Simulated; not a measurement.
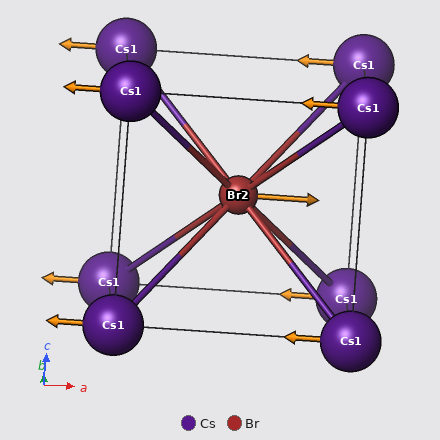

The system is CsBr (Pm-3m, No. 221; 2 atoms in the cell); the picture shows the reference structure; orange arrows give the pattern of the mode. The energy is mapped over a normal mode and a strain (zone-centre modes of the 2-atom cell of this scan) (x, y and z along the cube axes). Coordinates scanned: (1) amplitude of mode 4 (69 cm⁻¹), largest displacement in the unstrained cell; (2) equal normal strain along x, y and z. Nothing is relaxed (the pattern is fixed in fractional coordinates). The scan uses an 11 × 7 grid; 42 points were computed and 35 follow by symmetry. Points are written as (first, second). Energies: meV per cell, counted from the lowest grid point. The calculation used DFT PBEsol, scalar-relativistic, plane waves, PAW. Settings: cutoff 420 eV, k-mesh 6×6×6, gaussian smearing 0.05 eV, no spin polarisation.

Its coordinates:

```xyz
2
Lattice="4.2402 0.0000 0.0000 0.0000 4.2402 0.0000 0.0000 0.0000 4.2402" Properties=species:S:1:pos:R:3 pbc="T T T"
Cs    0.0000    0.0000    0.0000
Br    2.1201    2.1201    2.1201
```

Range: amplitude of mode 4 (69 cm⁻¹), largest displacement in the unstrained cell from −0.516 to 0.516 Å; equal normal strain along x, y and z from −2.50 to 2.50 %.

Q: What landscape does the calculation give?

A: The lowest grid point is at (0.000 Å, 0.00 %). No other kind of well shows on this grid. The highest grid point, (−0.516 Å, −2.50 %), lies 480 meV above the lowest. The gap on the k-mesh is 4.5 eV at the lowest point and runs from 4.1 to 4.7 eV over the map.

```tsv
second ↓, first →	−0.516	−0.413	−0.310	−0.206	−0.103	0.000	0.103	0.206	0.310	0.413	0.516
2.50	234	151	90	49	26	18	26	49	90	151	234
1.67	257	163	93	45	17	8	17	45	93	163	257
0.83	287	180	100	44	12	2	12	44	100	180	287
0.00	323	203	112	49	12	0	12	49	112	203	323
−0.83	367	233	130	58	16	3	16	58	130	233	367
−1.67	419	270	154	74	26	11	26	74	154	270	419
−2.50	480	314	186	95	42	25	42	95	186	314	480
```

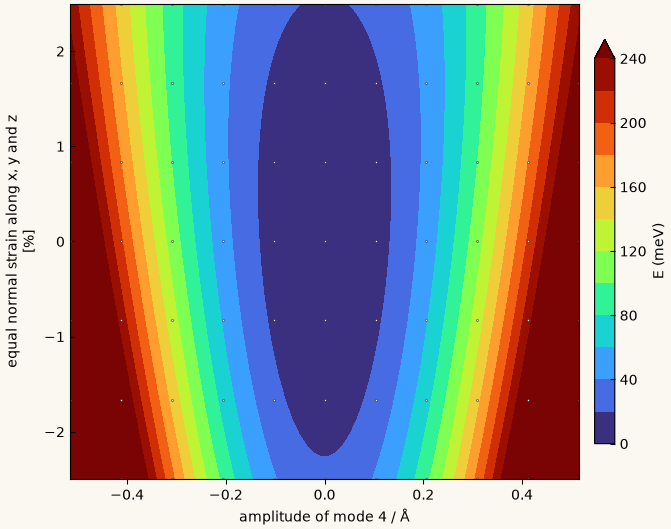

In the figure: filled contours, dots at the grid points, one colour for all values above the top of the scale. Between grid points the surface is interpolated.

Each point was launched as `dft run input.yaml --threads 1 --pin off --max-ram 2048MiB --backend cpu --events-out ev --progress --plain --runs-dir out`. The whole map (42 points run) took 2.4 min on 1 thread of Arm Neoverse V2, on a shared host.
